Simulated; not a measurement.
**Cu$_{9}$H: geometry relaxation (part 3 of 3)**

Continued. System: Cu$_{9}$H (slab, 10 atoms in the cell). Method: DFT PBEsol, scalar-relativistic, plane waves, PAW, no spin polarisation; cutoff 420 eV, 12×12×1 k-mesh, Gaussian smearing of 0.1 eV. The structure derives from a Materials Project entry. The input holds or restrains some coordinates. It belongs to a series of runs on one base structure; here: H put at a hollow Cu-Cu-Cu site.

Geometry of the input (Å; fractional positions):
```
2.5198  0.0000  0.0000
-1.2599  2.1822  0.0000
0.0000  0.0000  35.4705
Cu 0.3333  0.6667  0.2396
Cu 0.0000  0.0000  0.2977
Cu 0.6667  0.3333  0.3557
Cu 0.0000  0.0000  0.4138
Cu 0.3333  0.6667  0.4717
Cu 0.0000  0.0000  0.5297
Cu 0.6667  0.3333  0.5876
Cu 0.0000  0.0000  0.6453
Cu 0.3333  0.6667  0.7027
H  0.6667  0.3333  0.7236
```

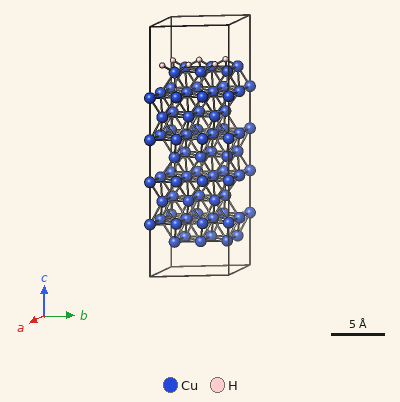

The geometry at step 3 of the log (ball-and-stick view of the 2 × 3 repeat of the cell, with the vacuum cut short, seen slightly off an axis).

## Output, continued
```
--- Forces (eV/Å), atoms counted from 1 ---
  atom   1  Cu    -0.00000000    -0.00000000     0.07808291
  atom   2  Cu    -0.00000000    -0.00000000    -0.02197416
  atom   3  Cu     0.00000000     0.00000000    -0.01773304
  atom   4  Cu    -0.00000000    -0.00000000    -0.04039038
  atom   5  Cu    -0.00000000    -0.00000000     0.00045880
  atom   6  Cu    -0.00000000    -0.00000000    -0.00003669
  atom   7  Cu     0.00000000     0.00000000     0.00074054
  atom   8  Cu    -0.00000000    -0.00000000    -0.00306289
  atom   9  Cu    -0.00000000    -0.00000000     0.00432401
  atom  10  H      0.00000000     0.00000000    -0.00027283
  max |Σ_I F_I| component: 1.36e-4 eV/Å
--- Band table (eV; the first three rows and the last of 19) ---
  k-point 0: bands = ["-105.9152", "-105.3919", "-105.3562", "-105.3532", "-105.3512", "-105.3469", "-105.3269", "-105.2692", "-105.1079", "-63.4090", "-63.4090", "-63.3844", "-62.9347", "-62.9165", "-62.8934", "-62.8776", "-62.8748", "-62.8748", "-62.8523", "-62.8260", "-62.8260", "-62.8257", "-62.8257", "-62.8209", "-62.8173", "-62.8173", "-62.8159", "-62.8159", "-62.7892", "-62.7892", "-62.7854", "-62.7308", "-62.7308", "-62.6136", "-62.6136", "-62.5682", "-3.1908", "-2.6219", "-2.2216", "-1.6331", "-0.8543", "0.0113", "0.8122", "1.3722", "1.6170", "3.0057", "3.3602", "3.3602", "3.4274", "3.6501", "3.6888", "3.7876", "3.8369", "3.8369", "3.8421", "3.8669", "3.8669", "3.8851", "3.8851", "3.9197", "3.9220", "3.9220", "3.9913", "3.9913", "4.0282", "4.0282", "4.0691", "4.0691", "4.1909", "4.1909", "4.3639", "4.3639", "4.3764", "4.6315", "4.6315", "4.7044", "4.7044", "4.7954", "4.7954", "4.9675", "4.9675", "5.0448", "5.0448", "5.1786", "5.1786", "5.2068", "5.2835", "5.2835", "5.3627", "5.3627", "6.3142", "10.8702", "11.4155", "11.7264", "12.2929", "12.5740", "13.5852", "13.8528", "15.3426", "15.4738", "17.3151", "17.5209", "19.4764", "19.9022"]
  k-point 1: bands = ["-105.9144", "-105.3911", "-105.3553", "-105.3524", "-105.3504", "-105.3462", "-105.3262", "-105.2684", "-105.1072", "-63.4158", "-63.4107", "-63.3835", "-62.9324", "-62.9149", "-62.8922", "-62.8818", "-62.8773", "-62.8765", "-62.8533", "-62.8328", "-62.8315", "-62.8279", "-62.8274", "-62.8262", "-62.8235", "-62.8190", "-62.8175", "-62.8174", "-62.7953", "-62.7907", "-62.7851", "-62.7371", "-62.7324", "-62.6201", "-62.6153", "-62.5676", "-2.9723", "-2.3925", "-1.9971", "-1.4157", "-0.6470", "0.2059", "0.9925", "1.5348", "1.7653", "2.9495", "3.2652", "3.3933", "3.4433", "3.5678", "3.5887", "3.6930", "3.7111", "3.7736", "3.8044", "3.8481", "3.8859", "3.9004", "3.9390", "3.9436", "3.9460", "3.9567", "4.0021", "4.0024", "4.0581", "4.0802", "4.0972", "4.1233", "4.1372", "4.1648", "4.2647", "4.3516", "4.3953", "4.4528", "4.5858", "4.6290", "4.6822", "4.7176", "4.7899", "4.8397", "4.9491", "4.9602", "5.0497", "5.1068", "5.1866", "5.2822", "5.2924", "5.3687", "5.6182", "6.1986", "6.9461", "11.0234", "11.5792", "11.9165", "12.4980", "12.7545", "13.7799", "14.0499", "15.5308", "15.6789", "17.5120", "17.7146", "19.6566", "20.0924"]
  k-point 2: bands = ["-105.9123", "-105.3890", "-105.3528", "-105.3503", "-105.3483", "-105.3444", "-105.3244", "-105.2664", "-105.1051", "-63.4342", "-63.4153", "-63.3811", "-62.9264", "-62.9112", "-62.8985", "-62.8895", "-62.8811", "-62.8789", "-62.8591", "-62.8514", "-62.8453", "-62.8415", "-62.8390", "-62.8331", "-62.8320", "-62.8236", "-62.8215", "-62.8203", "-62.8108", "-62.7948", "-62.7852", "-62.7540", "-62.7368", "-62.6378", "-62.6198", "-62.5658", "-2.3390", "-1.7219", "-1.3442", "-0.7900", "-0.0608", "0.7396", "1.4705", "1.9582", "2.1522", "2.7451", "3.1727", "3.2263", "3.3247", "3.3811", "3.4453", "3.5115", "3.5618", "3.6432", "3.6701", "3.6722", "3.7663", "3.8142", "3.9080", "3.9573", "3.9635", "4.0299", "4.0422", "4.0984", "4.1013", "4.1507", "4.1839", "4.2155", "4.2470", "4.2650", "4.3185", "4.3746", "4.4188", "4.4523", "4.5445", "4.5669", "4.6413", "4.6746", "4.7933", "4.8064", "4.9501", "5.0205", "5.0580", "5.1997", "5.3113", "5.3249", "5.3851", "5.7582", "6.3946", "7.2722", "8.1457", "11.4440", "12.0948", "12.5145", "13.1244", "13.3079", "14.3741", "14.6422", "16.0913", "16.2912", "18.0524", "18.2956", "19.8674", "20.6303"]
  k-point 18: bands = ["-105.9022", "-105.3787", "-105.3401", "-105.3401", "-105.3381", "-105.3365", "-105.3157", "-105.2569", "-105.0952", "-63.4802", "-63.4786", "-63.3695", "-62.9476", "-62.9443", "-62.9091", "-62.9024", "-62.9015", "-62.8998", "-62.8973", "-62.8961", "-62.8872", "-62.8853", "-62.8768", "-62.8703", "-62.8699", "-62.8677", "-62.8556", "-62.8430", "-62.8398", "-62.8369", "-62.7981", "-62.7908", "-62.7903", "-62.6821", "-62.6808", "-62.5574", "0.9277", "2.6303", "2.6857", "2.7437", "2.7479", "2.7849", "2.8018", "2.8122", "2.8551", "2.8625", "2.8666", "2.9218", "2.9856", "2.9906", "3.0107", "3.0481", "3.0594", "3.2016", "3.2307", "3.3977", "3.5910", "3.5985", "3.6126", "3.6181", "3.6804", "3.7618", "4.0944", "4.1564", "4.3144", "4.4194", "4.4401", "4.4792", "4.5342", "4.7769", "4.8217", "4.8470", "4.8996", "5.0843", "5.2068", "5.2321", "5.2412", "5.2642", "5.3029", "5.3041", "5.3264", "7.7781", "10.2567", "10.3204", "10.3719", "10.5039", "10.6202", "10.7786", "10.8090", "11.0034", "11.2044", "11.2568", "11.5635", "11.5785", "11.6306", "12.9080", "13.2839", "13.6245", "13.9314", "14.3267", "14.4398", "15.2008", "15.3722", "15.8471"]
--- Relaxed structure (4 steps of the walk, 4 accepted, 0 SCFs on fresh bases) ---
  F+E_penalty+E_count = -59313.65710295 eV   max|allowed force component| = 4.324e-3 eV/Å
  atoms:
    - { symbol: Cu, position: [0.33333333333333337, 0.6666666666666669, 0.239635689] }
    - { symbol: Cu, position: [0.0, 0.0, 0.29767865830000007] }
    - { symbol: Cu, position: [0.6666666666666667, 0.33333333333333337, 0.3557216275000001] }
    - { symbol: Cu, position: [0.0, 0.0, 0.41376459680000005] }
    - { symbol: Cu, position: [0.33333333333333337, 0.6666666666666669, 0.47182942294809677] }
    - { symbol: Cu, position: [-7.695004087253116e-20, -5.633133956319138e-20, 0.5296628726316596] }
    - { symbol: Cu, position: [0.6666666666666667, 0.33333333333333337, 0.5874879086660799] }
    - { symbol: Cu, position: [2.744446343928951e-19, 2.0090741624027047e-19, 0.645547315075961] }
    - { symbol: Cu, position: [0.33333333333333337, 0.6666666666666669, 0.705554384681033] }
    - { symbol: H, position: [0.6666666666666667, 0.33333333333333337, 0.7299840312030954] }
```

## Trajectory as extended XYZ (Å, eV, eV/Å), 4 frames, from step=1 to step=4
```
10
Lattice="2.5198 0.0000 0.0000 -1.2599 2.1822 0.0000 0.0000 0.0000 35.4705" Properties=species:S:1:pos:R:3:forces:R:3 step=1 energy=-59313.59654
Cu    0.0000    1.4548    8.5000    0.0000   0.0000   0.0858
Cu    0.0000    0.0000   10.5588    0.0000   0.0000  -0.0238
Cu    1.2599    0.7274   12.6176    0.0000   0.0000  -0.0163
Cu    0.0000    0.0000   14.6764    0.0000   0.0000  -0.0547
Cu    0.0000    1.4548   16.7328    0.0000   0.0000   0.0401
Cu    0.0000    0.0000   18.7898    0.0000   0.0000  -0.0249
Cu    1.2599    0.7274   20.8409    0.0000   0.0000  -0.0521
Cu    0.0000    0.0000   22.8892    0.0000   0.0000  -0.4048
Cu    0.0000    1.4548   24.9265    0.0000   0.0000  -0.1796
H     1.2599    0.7274   25.6665    0.0000   0.0000   0.6302
10
Lattice="2.5198 0.0000 0.0000 -1.2599 2.1822 0.0000 0.0000 0.0000 35.4705" Properties=species:S:1:pos:R:3:forces:R:3 step=2 energy=-59313.63698
Cu    0.0000    1.4548    8.5000    0.0000   0.0000   0.0824
Cu    0.0000    0.0000   10.5588    0.0000   0.0000  -0.0227
Cu    1.2599    0.7274   12.6176    0.0000   0.0000  -0.0173
Cu    0.0000    0.0000   14.6764    0.0000   0.0000  -0.0557
Cu    0.0000    1.4548   16.7327    0.0000   0.0000   0.0235
Cu    0.0000    0.0000   18.7859    0.0000   0.0000  -0.0150
Cu    1.2599    0.7274   20.8355    0.0000   0.0000  -0.0315
Cu    0.0000    0.0000   22.8866    0.0000   0.0000  -0.2216
Cu    0.0000    1.4548   24.9600    0.0000   0.0000  -0.1032
H     1.2599    0.7274   25.7554    0.0000   0.0000   0.3613
10
Lattice="2.5198 0.0000 0.0000 -1.2599 2.1822 0.0000 0.0000 0.0000 35.4705" Properties=species:S:1:pos:R:3:forces:R:3 step=3 energy=-59313.65695
Cu    0.0000    1.4548    8.5000    0.0000   0.0000   0.0780
Cu    0.0000    0.0000   10.5588    0.0000   0.0000  -0.0220
Cu    1.2599    0.7274   12.6176    0.0000   0.0000  -0.0179
Cu    0.0000    0.0000   14.6764    0.0000   0.0000  -0.0433
Cu    0.0000    1.4548   16.7354    0.0000   0.0000   0.0013
Cu    0.0000    0.0000   18.7863    0.0000   0.0000  -0.0002
Cu    1.2599    0.7274   20.8370    0.0000   0.0000   0.0016
Cu    0.0000    0.0000   22.8962    0.0000   0.0000  -0.0087
Cu    0.0000    1.4548   25.0216    0.0000   0.0000   0.0443
H     1.2599    0.7274   25.8954    0.0000   0.0000  -0.0331
10
Lattice="2.5198 0.0000 0.0000 -1.2599 2.1822 0.0000 0.0000 0.0000 35.4705" Properties=species:S:1:pos:R:3:forces:R:3 step=4 energy=-59313.65710
Cu    0.0000    1.4548    8.5000    0.0000   0.0000   0.0781
Cu    0.0000    0.0000   10.5588    0.0000   0.0000  -0.0220
Cu    1.2599    0.7274   12.6176    0.0000   0.0000  -0.0177
Cu    0.0000    0.0000   14.6764    0.0000   0.0000  -0.0404
Cu    0.0000    1.4548   16.7360    0.0000   0.0000   0.0005
Cu    0.0000    0.0000   18.7874    0.0000   0.0000   0.0000
Cu    1.2599    0.7274   20.8385    0.0000   0.0000   0.0007
Cu    0.0000    0.0000   22.8979    0.0000   0.0000  -0.0031
Cu    0.0000    1.4548   25.0264    0.0000   0.0000   0.0043
H     1.2599    0.7274   25.8929    0.0000   0.0000  -0.0003
```

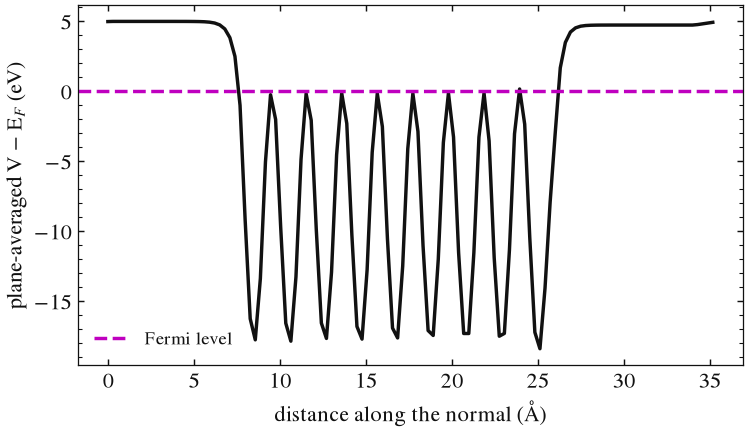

Plane average of the electrostatic potential energy of an electron across the cell, from the Fermi level. The vacuum level lies 4.73 eV above the Fermi level on the upper side and 4.98 eV on the lower.

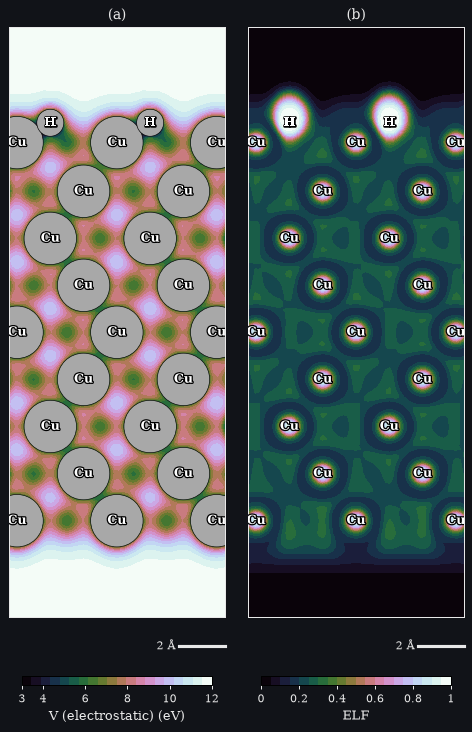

(a) electrostatic potential energy of an electron; (b) ELF on the (110) plane of the calculation cell, a cut from vacuum to vacuum. Grey discs, where drawn, cover atomic cores. The section cuts through Cu and H sites. Cu–H (1.69 Å): the ELF climbs to about 1 towards the hydrogen, as it does in any bond to H. Cu–Cu (2.51 Å): the ELF is about 0.20 at the midpoint; no localised pair between them. Cu–Cu (2.58 Å): the ELF is about 0.20 at the midpoint (no localised pair between them). The strong features right at Cu lie inside the PAW spheres (semicore, d or f shells) and say nothing about bonding. In a PAW calculation such maps are meaningful between the atoms, not at the nuclei.

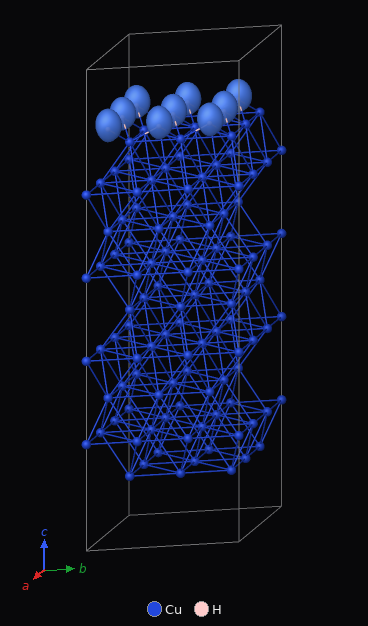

Isosurface of the ELF at 0.7 (blue), seen slightly off an axis. Core shells and regions of very low density are left out. Sticks mark near contacts. Along the contacts the grid gives the following. Cu–H (1.69 Å): the ELF climbs to about 1 towards the hydrogen. Cu–Cu (2.51 Å): the ELF is about 0.20 at the midpoint (no shared electron pair).

## Summary

- outcome: converged under the restraints of the input
- electrons treated: 172
- free energy: −59313.6571 eV
- work function, top face: 4.73 eV
- work function, bottom face: 4.98 eV
- Fermi energy: 6.971 eV
- gap on the k-point mesh: none (metallic)
- final volume: 195.04 Å³
- work function (upper face): 4.73 eV
- largest force (length of the vector) at the end, held atoms and coordinates included: 0.078 eV/Å
- wall time: 4.1 min (CPU time 7.9 min)
- peak memory: 0.73 GiB

## Remarks

The program warns: the exchange-correlation potential is rough where the density is thin.

Hardware used: 2 threads of Intel Xeon at 2.5 GHz (Skylake/Cascade Lake). The host was shared with other jobs. The program was a development build.
